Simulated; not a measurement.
# ScAs (Fm-3m): equation of state with a fit in Python

Where is the equilibrium volume of ScAs (Fm-3m), and how stiff is it? The task is an equation of state with a fit, for ScAs (Fm-3m).

All numbers are computed with an electronic-structure code, driven from Python. Level of theory: DFT PBEsol, plane waves, PAW.

## 1. Starting point

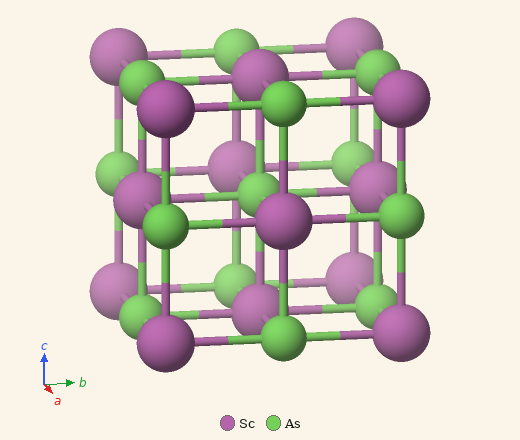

The structure that the script starts from, seen slightly off an axis (scandium pink, arsenic green). The cell is the conventional one. Atoms on cell faces are repeated.

No structure file is read: the coordinates are typed or built in the script.

## 2. The script

Contents of run_eos.py:

```python
import warnings

import dft as az
import numpy as np
from pymatgen.analysis.eos import EOS

config = {
    "filling": "fermi_dirac",
    "width_ev": 0.1,
    "xc": "pbesol",
    "cutoff_ev": 470,
    "kmesh": (9, 9, 9),
}

VECTORS = np.array([
    [0.0, 2.732, 2.732],
    [2.732, 0.0, 2.732],
    [2.732, 2.732, 0.0],
])
SITES = [
    ("Sc", (0.0, 0.0, 0.0)),
    ("As", (0.5, 0.5, 0.5)),
]


def crystal_on(cell):
    crystal = az.Crystal(lattice=az.Lattice.of(cell))
    for symbol, position in SITES:
        crystal = crystal.atom(symbol, position)
    return crystal

warnings.simplefilter("ignore", az.DeckWarning)

volumes, energies, pressures = [], [], []
for scale in np.linspace(0.95, 1.07, 5):
    cell = VECTORS * scale ** (1 / 3)
    base = (
        crystal_on(cell).calculation()
        .occupations(config["filling"], width=config["width_ev"])
        .functional(config["xc"])
        .basis(config["cutoff_ev"])
        .kpoints(*config["kmesh"])
        .stress()
    )
    rep = base.run(threads=1, backend="cpu").report
    volumes.append(abs(np.linalg.det(cell)) / len(SITES))
    energies.append(rep["free_energy_ev"] / len(SITES))
    pressures.append(np.trace(rep["stress_gpa"]) / 3)
    print(f"V = {volumes[-1]:8.4f} A^3/atom  F = {energies[-1]:.5f} eV/atom  P = {pressures[-1]:8.3f} GPa")

for form in ["murnaghan", "vinet", "pourier_tarantola"]:
    fit = EOS(eos_name=form).fit(volumes, energies)
    print(f"{form:18s} V0 {fit.v0:8.4f} A^3/atom  B0 {fit.b0_GPa:7.1f} GPa  B1 {fit.b1:5.2f}")
```

## 3. The calls as engine input

The package turns the script's settings into the engine's input (first run):

```yaml
crystal:
  lattice:
    - [0.0, 2.685685968046938, 2.685685968046938]
    - [2.685685968046938, 0.0, 2.685685968046938]
    - [2.685685968046938, 2.685685968046938, 0.0]
  atoms:
    - { symbol: Sc, position: [0.0, 0.0, 0.0] }
    - { symbol: As, position: [0.5, 0.5, 0.5] }
basis:
  ecutwfc: 470.0
kpoints:
  mp_grid:
    grid: [9, 9, 9]
hamiltonian:
  xc: pbesol
scf:
  occupations:
    method: fermi_dirac
    width: 0.1
output:
  stress: true
```

## 4. The run

Launch:

```sh
$ python run_eos.py
```

Standard output:

```text
V =  19.3716 A^3/atom  F = -3463.61671 eV/atom  P =    2.100 GPa
V =  19.9833 A^3/atom  F = -3463.61895 eV/atom  P =   -0.852 GPa
V =  20.5951 A^3/atom  F = -3463.61074 eV/atom  P =   -3.384 GPa
V =  21.2068 A^3/atom  F = -3463.59357 eV/atom  P =   -5.556 GPa
V =  21.8185 A^3/atom  F = -3463.56871 eV/atom  P =   -7.418 GPa
murnaghan          V0  19.7966 A^3/atom  B0    92.8 GPa  B1  4.15
vinet              V0  19.7970 A^3/atom  B0    92.6 GPa  B1  3.93
pourier_tarantola  V0  19.7971 A^3/atom  B0    92.5 GPa  B1  3.88
```

Run time: 8 s. Hardware: 1 thread of Arm Neoverse V2, shared host; peak memory 0.5 GiB.

## 5. What changed from run to run

The engine's inputs for some of the other runs:

Run 2, against run 1:

```diff
@@ -3,3 +3,3 @@
-    - [0.0, 2.685685968046938, 2.685685968046938]
-    - [2.685685968046938, 0.0, 2.685685968046938]
-    - [2.685685968046938, 2.685685968046938, 0.0]
+    - [0.0, 2.7136638770521624, 2.7136638770521624]
+    - [2.7136638770521624, 0.0, 2.7136638770521624]
+    - [2.7136638770521624, 2.7136638770521624, 0.0]
```

Run 3, against run 1:

```diff
@@ -3,3 +3,3 @@
-    - [0.0, 2.685685968046938, 2.685685968046938]
-    - [2.685685968046938, 0.0, 2.685685968046938]
-    - [2.685685968046938, 2.685685968046938, 0.0]
+    - [0.0, 2.741076478636988, 2.741076478636988]
+    - [2.741076478636988, 0.0, 2.741076478636988]
+    - [2.741076478636988, 2.741076478636988, 0.0]
```

Run 4, against run 1:

```diff
@@ -3,3 +3,3 @@
-    - [0.0, 2.685685968046938, 2.685685968046938]
-    - [2.685685968046938, 0.0, 2.685685968046938]
-    - [2.685685968046938, 2.685685968046938, 0.0]
+    - [0.0, 2.7679514912367242, 2.7679514912367242]
+    - [2.7679514912367242, 0.0, 2.7679514912367242]
+    - [2.7679514912367242, 2.7679514912367242, 0.0]
```

## 6. The runs side by side

From the records of these 5 runs:

```
run  volume (Å³/atom)  energy from run 2 (meV/atom)  pressure (GPa)  SCF cycles  CPU time (s)
  1            19.372                          2.24            2.10           7           1.4
  2            19.983                          0.00           -0.85           7           1.3
  3            20.595                          8.21           -3.38           6           1.1
  4            21.207                         25.38           -5.56           6           1.2
  5            21.819                         50.25           -7.42           6           1.2
```

Energies are free energies F = E - TS of the smeared occupations. 

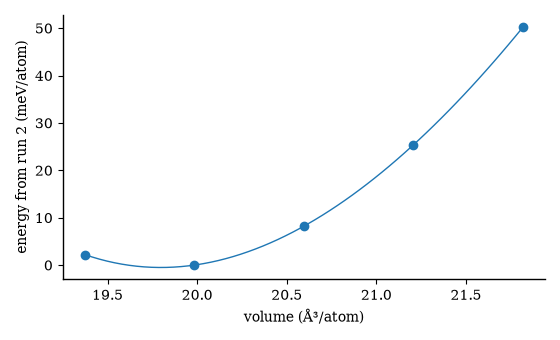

Energy against volume; the line is a third-order Birch-Murnaghan fit.

## 7. Results

| quantity | value |
| --- | --- |
| runs compared | 5 |
| range of energy | 50.25 meV/atom |
| lowest point, volume (Å³/atom) | 19.983 |
| equilibrium volume (fit) | 19.80 Å³/atom |
| bulk modulus (fit) | 93 GPa |

What this shows: A third-order Birch-Murnaghan fit through the 5 points (the script's own form differs a little) has its minimum at 19.80 Å³ an atom, 2.9 % below the typed cell, with a bulk modulus of 93 GPa and dB/dP = 4.0. From that minimum the energy rises by 2.7 meV an atom on the compressed side and 50.7 meV on the expanded side. The window is off centre, so dB/dP is rough. Reading the output:
- The mesh is modest for a metal, so energies can be off by several to tens of meV an atom and pressures by half a GPa or more; differences at equal mesh fare better.
- Pressure is positive in compression.
